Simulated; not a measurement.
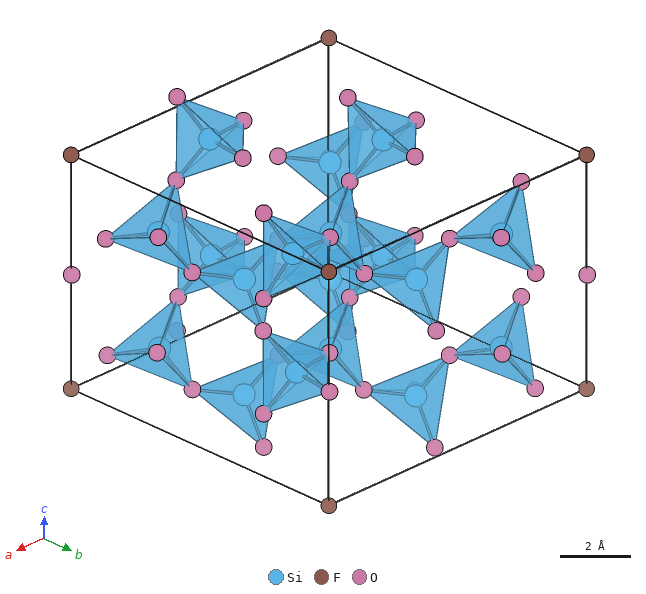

An orthographic polyhedral view of the structure, along [111]. The edges of the simulation cell are marked. Some atoms of the next cells are drawn as well.

Lattice: a = 8.52 Å, b = 8.52 Å, c = 10.82 Å, α = 90.00°, β = 90.00°, γ = 120.00°.

The composition is Si18O35F.

Describe the environment of the O atoms.

Answer. Each O has two Si in a bent arrangement at about 1.6 to 1.7 Å.

In how many dimensions do the bonds extend?

Answer. The bonds build a three-dimensional framework.

The starting point was a measured structure from the Crystallography Open Database, repeated into a supercell with a point defect put in. The atoms were relaxed in a fixed cell with DFT, PBE, plane-wave PAW, scalar-relativistic, frozen cores.

The run behind this (54 atoms in its input) took 4.5 min of wall time on 4 threads of Intel Xeon Platinum 8259CL (Skylake/Cascade Lake), with a peak memory of 3.5 GiB. The host was shared, and the program was a development build.
